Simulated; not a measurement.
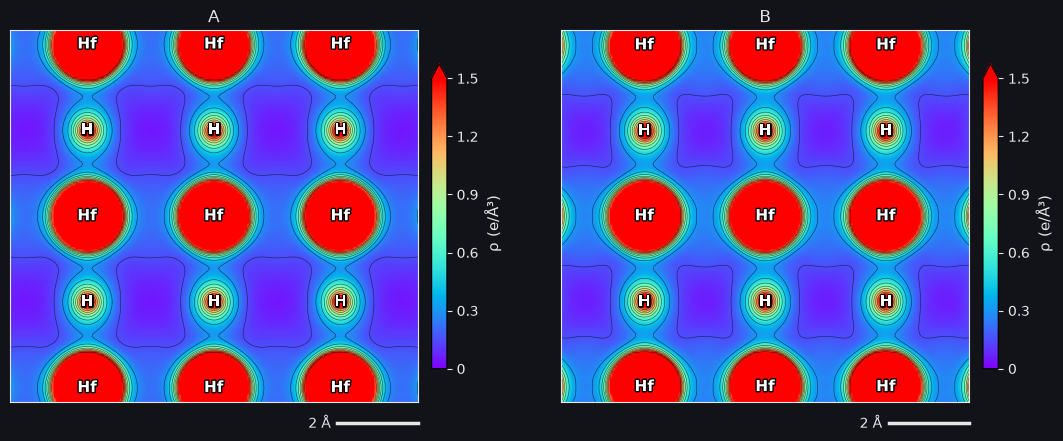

HfH3. The valence pseudo-density of two cells that differ in size and shape, on the (110) plane of each (indices in the axes of the calculation cell), at one length scale and on one colour scale: A has 7.6 Å³ an atom and B 6.7.

Level of theory: DFT PBEsol, scalar-relativistic, plane waves, PAW.

The larger cell:

```
Hf H
1.0
     3.13206    0.12338    0.12338
     0.12338    3.13206    0.12338
     0.12338    0.12338    3.13206
Hf H
1 3
Direct
  0.00000 0.00000 0.00000
  0.00000 0.50000 0.50000
  0.50000 0.00000 0.50000
  0.50000 0.50000 0.00000
```

The smaller cell: a = 2.994 Å, b = 2.994 Å, c = 2.994 Å, α = 90.00°, β = 90.00°, γ = 90.00°.

### What does the compression do to the bonding and the properties?

From the larger cell to the smaller, the shortest Hf–Hf contact goes from 3.14 to 2.99 Å, and the density at its midpoint from 0.22 to 0.26 e/Å³; Hf–H goes from 2.13 to 2.12 Å, and the density at its midpoint from 0.5 to 0.53 e/Å³; the pressure goes from −8 to 10 GPa.

Of two timed runs behind this (PBEsol single point; inputs of 4 atoms), the shorter took 8.5 s of wall time and the longer 14 s, on one thread (processor not recorded). Launch command: `dft run input.yaml --threads 1 --pin off --max-ram 1331MiB --backend cpu --events-out ev --progress --plain --runs-dir out`. The program was a development build.
